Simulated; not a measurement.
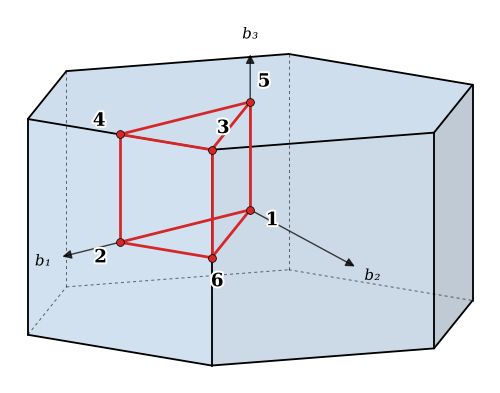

For AlGaN₂, the end point of a relaxation with the program, DFT, HSE06, plane waves, PAW: the first Brillouin zone of a primitive hexagonal lattice (hP; extended symbol hP2) is drawn with its special points numbered. Geometry calculated from the standardised cell; symmetry tolerance 0.002 Å.

a = 3.144 Å, b = 3.144 Å, c = 5.084 Å, α = 90.00°, β = 90.00°, γ = 120.00°.

Labels and path follow the convention of Hinuma et al. (2017), as computed by seekpath; the arrows show the directions of the reciprocal primitive vectors b₁, b₂, b₃, in which coordinates are given.

Which special point is each number?

Answer.
```
no.  label      coordinates
  1      Γ        (0, 0, 0)
  2      M      (1/2, 0, 0)
  3      H  (1/3, 1/3, 1/2)
  4      L    (1/2, 0, 1/2)
  5      A      (0, 0, 1/2)
  6      K    (1/3, 1/3, 0)
```

Timing: the HSE06 relaxation behind this (4 atoms in its input) took 86 s of wall time on 2 threads of Arm Neoverse V2, with a peak memory of 1.4 GiB. The host was shared, and the program was a development build.
